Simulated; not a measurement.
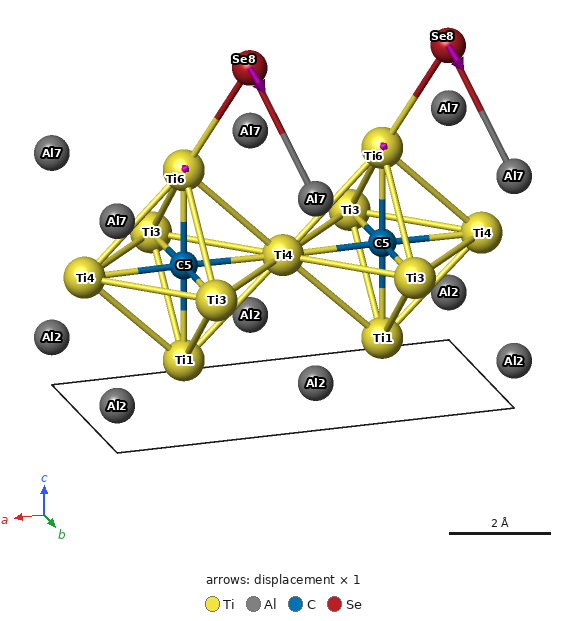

A constrained relaxation of a slab of composition Ti4Al2CSe (cut from the Pm-3m phase). The starting structure is drawn; purple arrows show the displacements, at their true length.

A ball-and-stick model of the 2 × 1 repeat of the cell, outlined in the plane, without the vacuum, seen from a free direction.

Case: Se put at a bridge Ti-Al site. The slab is the (1 0 0) face of Ti3AlC with Se on it. 2 atoms are held fixed.

Level of theory: DFT PBEsol, scalar-relativistic, plane waves, PAW. (plane-wave cutoff 420 eV; k-point mesh 7 × 7 × 1; occupations gaussian; smearing width 0.1 eV; no spin polarisation; dipole correction; atoms relaxed in a fixed cell; force threshold 0.03 eV/Å; at most 70 steps)

Which element moves most?

Answer. Selenium: up to 0.60 Å, against 0.15 Å for titanium.

What happened in the run?

Answer. The atom that moves furthest is Se8 (0.60 Å at 36° to the normal (−c side)). By element the largest moves are Se 0.60 Å, Ti 0.15 Å, Al 0.05 Å, C 0.03 Å. The cell stays as it was. Among the contacts that change: Al7–Se8 2.913 → 2.362 Å, Ti6–Se8 2.811 → 2.484 Å, Ti3–Ti6 2.898 → 3.023 Å, C5–Ti6 2.005 → 2.092 Å. Among the angles between lasting bonds that change: Ti6–Se8–Al7 61.6° → 73.1°, C5–Ti6–Se8 148.6° → 139.6°, Ti3–Ti6–Se8 109.5° → 102.1°. The energy falls by 1.129 eV per cell of the calculation in 7 geometry steps. Largest force component: 2.8 eV/Å at the start, 0.01 eV/Å at the end. The run took 3.1 min on 1 thread of Intel(R) Xeon(R) Platinum 8375C CPU @ 2.90GHz (Ice Lake) (shared host), peak memory 0.72 GiB.

Limits of the set-up: the periodic images lie only 4.1 Å apart, so the values are limited by the cell's size.
